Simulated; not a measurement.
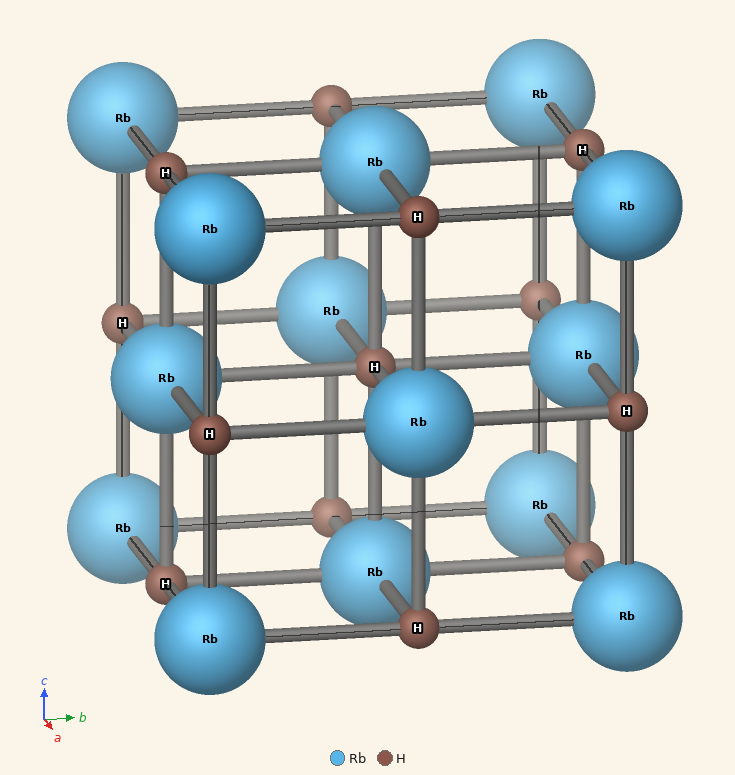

Figure: ball-and-stick view slightly off an axis. The conventional unit cell is drawn as a box.

### What is the chemical formula?

RbH. The cell holds 4 Rb, 4 H, counting shared atoms by their share.

### State the lattice type.

Face-centred cubic.

### Name the space group.

Fm-3m (No. 225), with Rb on 4a and H on 4b.

### What structure family is shown?

Rock salt (NaCl type).

### To which atoms is each H bonded?

Each H has six Rb in an octahedral arrangement.

### How far does the bonding extend?

The bonds build a three-dimensional framework.

The picture shows a measured structure from the Crystallography Open Database, scaled to 101.6 % of the listed volume; the geometry isn't optimised. A calculation with the program used it as input.

The run behind this (2 atoms in its input, 3 SCF iterations) took 8.9 s of wall time on one thread of Arm Neoverse V1, with a peak memory of 0.31 GiB. The host was shared, so the time is rough. The program was a development build.
